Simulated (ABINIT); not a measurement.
# Geometry relaxation of Si (part 2 of 2)

Continued. System: Si (Fd-3m, 2 atoms in the cell). Method: Kohn-Sham DFT of a periodic cell, LDA, JTH PAW LDA v2.0, no spin polarisation (ABINIT 10.8.3); cutoff 408.17 eV, 6×6×6 k-mesh, fermi-dirac of 0.05 eV. The structure derives from a Materials Project entry.

Geometry of the input (Å; fractional positions):
```
0.0000  2.7219  2.7219
2.7219  0.0000  2.7219
2.7219  2.7219  0.0000
Si 0.5000  0.5000  0.5000
Si 0.7500  0.7500  0.7500
```

**Output, continued**
```
 Cartesian coordinates (xcart) [bohr]
  5.13260481656622E+00  5.13260481656622E+00  5.13260481656622E+00
  7.69890722484933E+00  7.69890722484933E+00  7.69890722484933E+00
 Reduced coordinates (xred)
  5.00000000000000E-01  5.00000000000000E-01  5.00000000000000E-01
  7.50000000000000E-01  7.50000000000000E-01  7.50000000000000E-01
 Cartesian forces (fcart) [Ha/bohr]; max,rms= 8.19712E-31 5.79624E-31 (free atoms)
  4.09856039140126E-31 -8.19712078280252E-31  4.09856039140126E-31
 -4.09856039140126E-31  8.19712078280252E-31 -4.09856039140126E-31
 Gradient of E wrt nuclear positions in reduced coordinates (gred)
  2.10362908058937E-30 -4.20725816117873E-30  2.10362908058936E-30
 -2.10362908058937E-30  4.20725816117873E-30 -2.10362908058936E-30
 Scale of Primitive Cell (acell) [bohr]
  7.25859934188942E+00  7.25859934188942E+00  7.25859934188942E+00
 Real space primitive translations (rprimd) [bohr]
  0.00000000000000E+00  5.13260481656622E+00  5.13260481656622E+00
  5.13260481656622E+00  0.00000000000000E+00  5.13260481656622E+00
  5.13260481656622E+00  5.13260481656622E+00  0.00000000000000E+00
 Unitary Cell Volume (ucvol) [Bohr^3]=  2.70422907062332E+02
 Angles (23,13,12)= [degrees]
  6.00000000000000E+01  6.00000000000000E+01  6.00000000000000E+01
 Lengths [Bohr]
  7.25859934188942E+00  7.25859934188942E+00  7.25859934188942E+00
 Stress tensor in cartesian coordinates (strten) [Ha/bohr^3]
  5.15657965591430E-05  0.00000000000000E+00  0.00000000000000E+00
  0.00000000000000E+00  5.15657965591431E-05  0.00000000000000E+00
  0.00000000000000E+00  0.00000000000000E+00  5.15657965591434E-05
 Total energy (etotal) [Ha]= -8.03880198704969E+00

 Difference of energy with previous step (new-old):
           Absolute (Ha)=-1.06361E-04
           Relative     =-1.32310E-05

--- Iteration: ( 3/50) Internal Cycle: (1/1)
--------------------------------------------------------------------------------

---SELF-CONSISTENT-FIELD CONVERGENCE--------------------------------------------

--- !BeginCycle
iteration_state: {dtset: 1, itime: 3, icycle: 1, }
solver: {iscf: 17, nstep: 80, nline: 4, wfoptalg: 10, }
tolerances: {tolvrs: 1.00E-10, }
...

     iter   Etot(hartree)      deltaE(h)  residm     nres2
 ETOT  1  -8.0388478887416    -8.039E+00 1.508E-06 2.527E-02
 ETOT  2  -8.0389157498638    -6.786E-05 2.090E-08 1.051E-03
 ETOT  3  -8.0389153639852     3.859E-07 7.843E-09 1.926E-04
 ETOT  4  -8.0389155404364    -1.765E-07 5.850E-09 3.366E-06
 ETOT  5  -8.0389155513645    -1.093E-08 4.399E-10 5.003E-08
 ETOT  6  -8.0389155516533    -2.888E-10 2.937E-10 1.420E-09
 ETOT  7  -8.0389155516673    -1.403E-11 2.498E-10 2.118E-11

 At SCF step    7       nres2   =  2.12E-11 < tolvrs=  1.00E-10 =>converged.

 Cartesian components of stress tensor (hartree/bohr^3)
  sigma(1 1)= -1.60541572E-06  sigma(3 2)=  0.00000000E+00
  sigma(2 2)= -1.60541572E-06  sigma(3 1)=  0.00000000E+00
  sigma(3 3)= -1.60541572E-06  sigma(2 1)=  0.00000000E+00

--- !ResultsGS
iteration_state: {dtset: 1, itime: 3, icycle: 1, }
comment   : Summary of ground state results
lattice_vectors:
- [  0.0000000,   5.1041517,   5.1041517, ]
- [  5.1041517,   0.0000000,   5.1041517, ]
- [  5.1041517,   5.1041517,   0.0000000, ]
lattice_lengths: [   7.21836,    7.21836,    7.21836, ]
lattice_angles: [ 60.000,  60.000,  60.000, ] # degrees, (23, 13, 12)
lattice_volume:   2.6595044E+02
convergence: {deltae: -1.403E-11, res2:  2.118E-11, residm:  2.498E-10, diffor: null, }
etotal    :  -8.03891555E+00
entropy   :   0.00000000E+00
fermie    :   2.10051726E-01
cartesian_stress_tensor: # hartree/bohr^3
- [ -1.60541572E-06,   0.00000000E+00,   0.00000000E+00, ]
- [  0.00000000E+00,  -1.60541572E-06,   0.00000000E+00, ]
- [  0.00000000E+00,   0.00000000E+00,  -1.60541572E-06, ]
pressure_GPa:   4.7233E-02
xred      :
- [  5.0000E-01,   5.0000E-01,   5.0000E-01, Si]
- [  7.5000E-01,   7.5000E-01,   7.5000E-01, Si]
cartesian_forces: # hartree/bohr
- [  0.00000000E+00,   0.00000000E+00,   0.00000000E+00, ]
- [  0.00000000E+00,   0.00000000E+00,   0.00000000E+00, ]
force_length_stats: {min:   0.00000000E+00, max:   0.00000000E+00, mean:   0.00000000E+00, }
...

 Integrated electronic density in atomic spheres:
 ------------------------------------------------
 Atom  Sphere_radius  Integrated_density
    1        1.90945          1.56183947
    2        1.90945          1.56183947

---OUTPUT-----------------------------------------------------------------------

 Cartesian coordinates (xcart) [bohr]
  5.10415167976431E+00  5.10415167976431E+00  5.10415167976431E+00
  7.65622751964647E+00  7.65622751964647E+00  7.65622751964647E+00
 Reduced coordinates (xred)
  5.00000000000000E-01  5.00000000000000E-01  5.00000000000000E-01
  7.50000000000000E-01  7.50000000000000E-01  7.50000000000000E-01
 Cartesian forces (fcart) [Ha/bohr]; max,rms= 0.00000E+00 0.00000E+00 (free atoms)
  0.00000000000000E+00  0.00000000000000E+00  0.00000000000000E+00
  0.00000000000000E+00  0.00000000000000E+00  0.00000000000000E+00
 Gradient of E wrt nuclear positions in reduced coordinates (gred)
 -0.00000000000000E+00 -0.00000000000000E+00 -0.00000000000000E+00
 -0.00000000000000E+00 -0.00000000000000E+00 -0.00000000000000E+00
 Scale of Primitive Cell (acell) [bohr]
  7.21836052993211E+00  7.21836052993211E+00  7.21836052993211E+00
 Real space primitive translations (rprimd) [bohr]
  0.00000000000000E+00  5.10415167976431E+00  5.10415167976431E+00
  5.10415167976431E+00  0.00000000000000E+00  5.10415167976431E+00
  5.10415167976431E+00  5.10415167976431E+00  0.00000000000000E+00
 Unitary Cell Volume (ucvol) [Bohr^3]=  2.65950438722352E+02
 Angles (23,13,12)= [degrees]
  6.00000000000000E+01  6.00000000000000E+01  6.00000000000000E+01
 Lengths [Bohr]
  7.21836052993211E+00  7.21836052993211E+00  7.21836052993211E+00
 Stress tensor in cartesian coordinates (strten) [Ha/bohr^3]
 -1.60541571565017E-06  0.00000000000000E+00  0.00000000000000E+00
  0.00000000000000E+00 -1.60541571565039E-06  0.00000000000000E+00
  0.00000000000000E+00  0.00000000000000E+00 -1.60541571565006E-06
 Total energy (etotal) [Ha]= -8.03891555166733E+00

 Difference of energy with previous step (new-old):
           Absolute (Ha)=-1.13565E-04
           Relative     =-1.41270E-05

--- Iteration: ( 4/50) Internal Cycle: (1/1)
--------------------------------------------------------------------------------

---SELF-CONSISTENT-FIELD CONVERGENCE--------------------------------------------

--- !BeginCycle
iteration_state: {dtset: 1, itime: 4, icycle: 1, }
solver: {iscf: 17, nstep: 80, nline: 4, wfoptalg: 10, }
tolerances: {tolvrs: 1.00E-10, }
...

     iter   Etot(hartree)      deltaE(h)  residm     nres2
 ETOT  1  -8.0389155946750    -8.039E+00 3.600E-09 2.270E-05
 ETOT  2  -8.0389156554867    -6.081E-08 1.467E-10 9.370E-07
 ETOT  3  -8.0389156551946     2.920E-10 7.555E-11 1.720E-07
 ETOT  4  -8.0389156553625    -1.678E-10 2.852E-11 2.970E-09
 ETOT  5  -8.0389156553724    -9.896E-12 2.724E-11 4.816E-11

 At SCF step    5       nres2   =  4.82E-11 < tolvrs=  1.00E-10 =>converged.

 Cartesian components of stress tensor (hartree/bohr^3)
  sigma(1 1)=  3.43510657E-08  sigma(3 2)=  0.00000000E+00
  sigma(2 2)=  3.43510657E-08  sigma(3 1)=  0.00000000E+00
  sigma(3 3)=  3.43510657E-08  sigma(2 1)=  0.00000000E+00

--- !ResultsGS
iteration_state: {dtset: 1, itime: 4, icycle: 1, }
comment   : Summary of ground state results
lattice_vectors:
- [  0.0000000,   5.1049970,   5.1049970, ]
- [  5.1049970,   0.0000000,   5.1049970, ]
- [  5.1049970,   5.1049970,   0.0000000, ]
lattice_lengths: [   7.21956,    7.21956,    7.21956, ]
lattice_angles: [ 60.000,  60.000,  60.000, ] # degrees, (23, 13, 12)
lattice_volume:   2.6608259E+02
convergence: {deltae: -9.896E-12, res2:  4.816E-11, residm:  2.724E-11, diffor: null, }
etotal    :  -8.03891566E+00
entropy   :   0.00000000E+00
fermie    :   2.09887484E-01
cartesian_stress_tensor: # hartree/bohr^3
- [  3.43510657E-08,   0.00000000E+00,   0.00000000E+00, ]
- [  0.00000000E+00,   3.43510657E-08,   0.00000000E+00, ]
- [  0.00000000E+00,   0.00000000E+00,   3.43510657E-08, ]
pressure_GPa:  -1.0106E-03
xred      :
- [  5.0000E-01,   5.0000E-01,   5.0000E-01, Si]
- [  7.5000E-01,   7.5000E-01,   7.5000E-01, Si]
cartesian_forces: # hartree/bohr
- [  0.00000000E+00,  -4.12072541E-31,   0.00000000E+00, ]
- [  0.00000000E+00,   4.12072541E-31,   0.00000000E+00, ]
force_length_stats: {min:   4.12072541E-31, max:   4.12072541E-31, mean:   4.12072541E-31, }
...

 Integrated electronic density in atomic spheres:
 ------------------------------------------------
 Atom  Sphere_radius  Integrated_density
    1        1.90945          1.56226574
    2        1.90945          1.56226574

---OUTPUT-----------------------------------------------------------------------

 Cartesian coordinates (xcart) [bohr]
  5.10499698830656E+00  5.10499698830656E+00  5.10499698830656E+00
  7.65749548245984E+00  7.65749548245984E+00  7.65749548245984E+00
 Reduced coordinates (xred)
  5.00000000000000E-01  5.00000000000000E-01  5.00000000000000E-01
  7.50000000000000E-01  7.50000000000000E-01  7.50000000000000E-01
 Cartesian forces (fcart) [Ha/bohr]; max,rms= 4.12073E-31 2.37910E-31 (free atoms)
  0.00000000000000E+00 -4.12072540964845E-31  0.00000000000000E+00
  0.00000000000000E+00  4.12072540964845E-31  0.00000000000000E+00
 Gradient of E wrt nuclear positions in reduced coordinates (gred)
  2.10362908058936E-30 -0.00000000000000E+00  2.10362908058936E-30
 -2.10362908058936E-30 -0.00000000000000E+00 -2.10362908058936E-30
 Scale of Primitive Cell (acell) [bohr]
  7.21955597673694E+00  7.21955597673694E+00  7.21955597673694E+00
 Real space primitive translations (rprimd) [bohr]
  0.00000000000000E+00  5.10499698830656E+00  5.10499698830656E+00
  5.10499698830656E+00  0.00000000000000E+00  5.10499698830656E+00
  5.10499698830656E+00  5.10499698830656E+00  0.00000000000000E+00
 Unitary Cell Volume (ucvol) [Bohr^3]=  2.66082594323370E+02
 Angles (23,13,12)= [degrees]
  6.00000000000000E+01  6.00000000000000E+01  6.00000000000000E+01
 Lengths [Bohr]
  7.21955597673694E+00  7.21955597673694E+00  7.21955597673694E+00
 Stress tensor in cartesian coordinates (strten) [Ha/bohr^3]
  3.43510657307327E-08  0.00000000000000E+00  0.00000000000000E+00
  0.00000000000000E+00  3.43510657308411E-08  0.00000000000000E+00
  0.00000000000000E+00  0.00000000000000E+00  3.43510657310579E-08
 Total energy (etotal) [Ha]= -8.03891565537238E+00

 Difference of energy with previous step (new-old):
           Absolute (Ha)=-1.03705E-07
           Relative     =-1.29004E-08

 At Broyd/MD step   4, gradients are converged :
  max grad (force/stress) = 3.4351E-06 < tolmxf= 2.0000E-05 ha/bohr (free atoms)

================================================================================

 ----iterations are completed or convergence reached----

 Mean square residual over all n,k,spin=   26.010E-14; max=  27.236E-12
 reduced coordinates (array xred) for    2 atoms
       0.500000000000      0.500000000000      0.500000000000
       0.750000000000      0.750000000000      0.750000000000
 rms dE/dt=  2.9750E-30; max dE/dt=  6.3109E-30; dE/dt below (all hartree)
    1       0.000000000000      0.000000000000      0.000000000000
    2      -0.000000000000      0.000000000000      0.000000000000

 cartesian coordinates (angstrom) at end:
    1      2.70144806610759     2.70144806610759     2.70144806610759
    2      4.05217209916138     4.05217209916138     4.05217209916138

 cartesian forces (hartree/bohr) at end:
    1      0.00000000000000    -0.00000000000000     0.00000000000000
    2      0.00000000000000     0.00000000000000     0.00000000000000
 frms,max,avg= 2.3791019E-31 4.1207254E-31   0.000E+00  0.000E+00  0.000E+00 h/b

 cartesian forces (eV/Angstrom) at end:
    1      0.00000000000000    -0.00000000000000     0.00000000000000
    2      0.00000000000000     0.00000000000000     0.00000000000000
 frms,max,avg= 1.2233834E-29 2.1189622E-29   0.000E+00  0.000E+00  0.000E+00 e/A
 length scales=  7.219555976737  7.219555976737  7.219555976737 bohr
              =  3.820424493136  3.820424493136  3.820424493136 angstroms
 Fermi (or HOMO) energy (hartree) =   0.20989   Average Vxc (hartree)=  -0.35833
 Eigenvalues (hartree) for nkpt=  16  k points:
 kpt#   1, nband=  8, wtk=  0.00463, kpt=  0.0000  0.0000  0.0000 (reduced coord)
  -0.24397    0.20026    0.20026    0.20026    0.29338    0.29338    0.29338    0.32285
      occupation numbers for kpt#   1
   2.00000    1.98944    1.98944    1.98944    0.00000    0.00000    0.00000    0.00000
 prteigrs : prtvol=0 or 1, do not print more k-points.

--- !EnergyTerms
iteration_state     : {dtset: 1, itime: 4, icycle: 1, }
comment             : Components of total free energy in Hartree
kinetic             :  3.04639781345142E+00
hartree             :  5.41698163704539E-01
xc                  : -4.78110281440236E+00
Ewald energy        : -8.44160818348103E+00
psp_core            :  2.35730704191059E-01
local_psp           : -2.33189180560824E+00
PAW spherical_terms :  3.69185936307052E+00
internal            : -8.03891675907408E+00
'-kT*entropy'       : -3.73400925995430E-06
total_energy        : -8.03892049308334E+00
total_energy_eV     : -2.18750170538023E+02
...

--- !EnergyTermsDC
iteration_state     : {dtset: 1, itime: 4, icycle: 1, }
comment             : '"Double-counting" decomposition of free energy'
band_energy         :  9.38975427710878E-02
Ewald energy        : -8.44160818348103E+00
psp_core            :  2.35730704191059E-01
xc_dc               : -1.85429662162499E+00
PAW spherical_terms :  1.92736463678075E+00
internal            : -8.03891192136312E+00
'-kT*entropy'       : -3.73400925995430E-06
total_energy_dc     : -8.03891565537238E+00
total_energy_dc_eV  : -2.18750038897201E+02
...

--- !EnergyTermsWithPAWCore
iteration_state     : {dtset: 1, itime: 4, icycle: 1, }
comment             : 'Components of total free energy, including PAW core contributions'
Total energy        : -5.78079643355255E+02
Total energy DC     : -5.78079638517545E+02
Total energy (eV)   : -1.57303484562788E+04
Total energy DC (eV): -1.57303483246380E+04
...

 Cartesian components of stress tensor (hartree/bohr^3)
  sigma(1 1)=  3.43510657E-08  sigma(3 2)=  0.00000000E+00
  sigma(2 2)=  3.43510657E-08  sigma(3 1)=  0.00000000E+00
  sigma(3 3)=  3.43510657E-08  sigma(2 1)=  0.00000000E+00

-Cartesian components of stress tensor (GPa)         [Pressure= -1.0106E-03 GPa]
- sigma(1 1)=  1.01064325E-03  sigma(3 2)=  0.00000000E+00
- sigma(2 2)=  1.01064325E-03  sigma(3 1)=  0.00000000E+00
- sigma(3 3)=  1.01064325E-03  sigma(2 1)=  0.00000000E+00

== END DATASET(S) ==============================================================
================================================================================

 -outvars: echo values of variables after computation  --------
            acell      7.2195559767E+00  7.2195559767E+00  7.2195559767E+00 Bohr
           etotal     -8.0389156554E+00
            fcart      0.0000000000E+00 -4.1207254096E-31  0.0000000000E+00
                       0.0000000000E+00  4.1207254096E-31  0.0000000000E+00
            rprim      0.0000000000E+00  7.0710678119E-01  7.0710678119E-01
                       7.0710678119E-01  0.0000000000E+00  7.0710678119E-01
                       7.0710678119E-01  7.0710678119E-01  0.0000000000E+00
           strten      3.4351065731E-08  3.4351065731E-08  3.4351065731E-08
                       0.0000000000E+00  0.0000000000E+00  0.0000000000E+00
           xangst      2.7014480661E+00  2.7014480661E+00  2.7014480661E+00
                       4.0521720992E+00  4.0521720992E+00  4.0521720992E+00
             xred      5.0000000000E-01  5.0000000000E-01  5.0000000000E-01
                       7.5000000000E-01  7.5000000000E-01  7.5000000000E-01
 Calculation completed.
```

**Trajectory as extended XYZ (Å, eV, eV/Å), 4 frames, from step=0 to step=3**
```
2
Lattice="0.0000 2.7219 2.7219 2.7219 0.0000 2.7219 2.7219 2.7219 0.0000" Properties=species:S:1:pos:R:3:forces:R:3 step=0 energy=-218.74405
Si    2.7219    2.7219    2.7219    0.0000   0.0000   0.0000
Si    4.0828    4.0828    4.0828    0.0000   0.0000   0.0000
2
Lattice="0.0000 2.7161 2.7161 2.7161 0.0000 2.7161 2.7161 2.7161 0.0000" Properties=species:S:1:pos:R:3:forces:R:3 step=1 energy=-218.74695
Si    2.7161    2.7161    2.7161    0.0000   0.0000   0.0000
Si    4.0741    4.0741    4.0741    0.0000   0.0000   0.0000
2
Lattice="0.0000 2.7010 2.7010 2.7010 0.0000 2.7010 2.7010 2.7010 0.0000" Properties=species:S:1:pos:R:3:forces:R:3 step=2 energy=-218.75004
Si    2.7010    2.7010    2.7010    0.0000   0.0000   0.0000
Si    4.0515    4.0515    4.0515    0.0000   0.0000   0.0000
2
Lattice="0.0000 2.7014 2.7014 2.7014 0.0000 2.7014 2.7014 2.7014 0.0000" Properties=species:S:1:pos:R:3:forces:R:3 step=3 energy=-218.75004
Si    2.7014    2.7014    2.7014    0.0000   0.0000   0.0000
Si    4.0522    4.0522    4.0522    0.0000   0.0000   0.0000
```

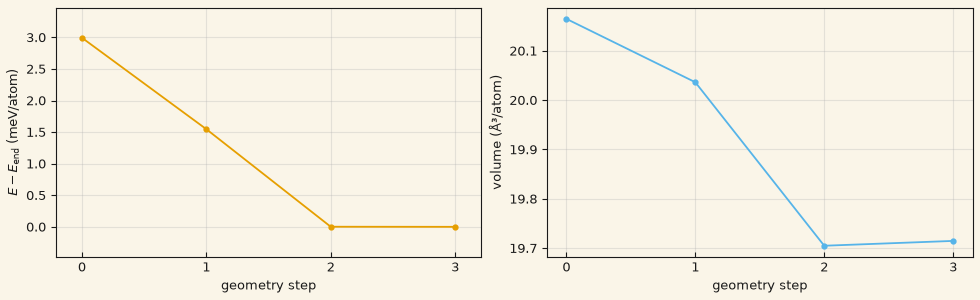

Progress of the relaxation, step by step (steps are counted from 0).

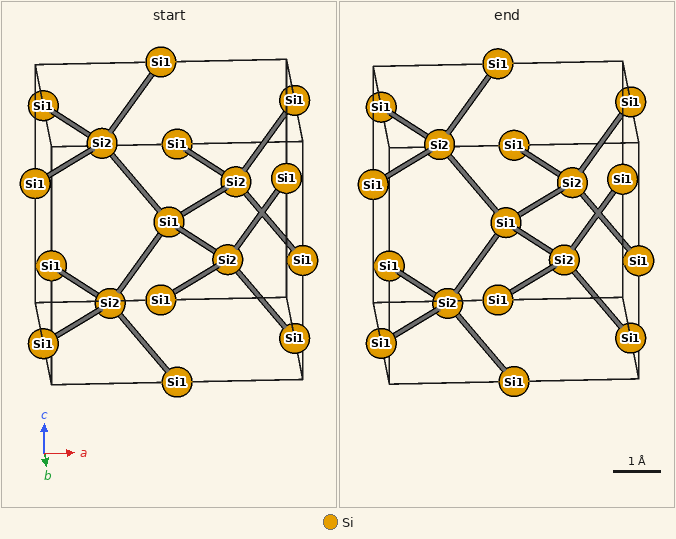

Before (left) and after (right) the relaxation, at one scale (ball-and-stick view of the cell 4 times as large as that of the calculation, set on its symmetry axes, seen at an oblique angle). The atoms keep their places relative to the cell (all moves are under 0.005 Å). The drawn cell changes as follows: a = b = c 5.444 → 5.403 Å (−0.7 %); the volume changes by −2.2 %. Among the contacts that change: Si1–Si2 2.357 → 2.340 Å. The space group stays Fd-3m (No. 227). After 3 geometry steps the energy has fallen by 3.0 meV per atom. All forces vanish by symmetry, so only the cell relaxes. (Atoms are counted from 1 in the order of the input.)

The command was `mpirun --bind-to none -np 4 abinit run.abi > log 2>&1`.
